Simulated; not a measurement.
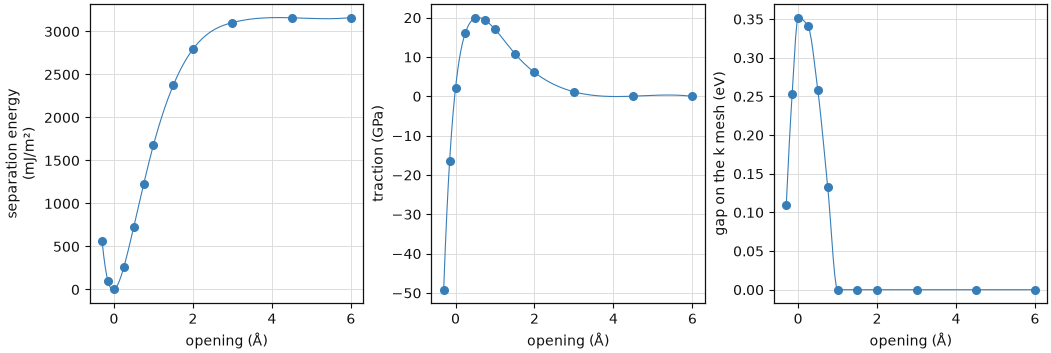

Figure. Separation energy, traction and gap on the k mesh against opening for SiGe, space group P6_3mc (No. 186).

The energy levels off at about 3160 mJ/m², the work of separating the two rigid halves, or 1580 mJ/m² for each new face on average. The energy rises on both sides of the starting structure, which is therefore the lowest of these points. The separation energy is 564.9 mJ/m² at opening −0.30 Å and 3161.8 mJ/m² at 6.00 Å; the lowest computed point is at opening 0.00 Å (0.0 mJ/m²), in a single well. The traction goes from −49.17 GPa at opening −0.30 Å to 0.00 GPa at 6.00 Å, not monotonically, with a high of 19.90 GPa at 0.50 Å. The gap on the k mesh is closed at 6 of the 12 points and is largest, 0.352 eV, at 0.00 Å.

Computed with an electronic-structure code: rigid opening of a crystal across a plane by lengthening cell vector c along the normal, one cut a cell, unrelaxed, by plane-wave density functional theory with PAW datasets, free energies less that of the undisturbed cell; scalar-relativistic. Level: LDA, no spin polarisation.

- wave cutoff: 420 eV
- k mesh: 10×10×3
- occupations: Gaussian
- smearing width: 0.03 eV
- k shift: (0, 0, 0) (mesh steps)
- start: as given
- height of the cut: 0 (fraction of cell vector c)

Starting cell:
```
CELL_PARAMETERS angstrom
-1.95223 -3.38135 0.00000
1.95223 -3.38135 0.00000
0.00000 0.00000 12.90157
ATOMIC_POSITIONS crystal
Si 0.33333 0.33333 0.09355
Si 0.33333 0.33333 0.59355
Si 0.66667 0.66667 0.84355
Si 0.66667 0.66667 0.34355
Ge 0.33333 0.33333 0.90645
Ge 0.33333 0.33333 0.40645
Ge 0.66667 0.66667 0.65645
Ge 0.66667 0.66667 0.15645
```

Limits of the calculation: gap closes along the scan on a mesh chosen for the insulator; narrow smearing for a metal; odd k mesh can miss points on the zone edge; reference crystal is not relaxed.

Time and hardware: 12 of the runs behind this (LDA single point; inputs of 8 atoms) needed 4.8 to 9.7 s of wall time each (median 6.1 s), on 2 threads of Intel Xeon 6975P-C (Granite Rapids). Launch command: `dft run input.yaml --threads 2 --pin off --max-ram 5120MiB --backend cpu --events-out ev --progress --plain --runs-dir out`. The hosts were shared, so the times are rough. The program was a development build.
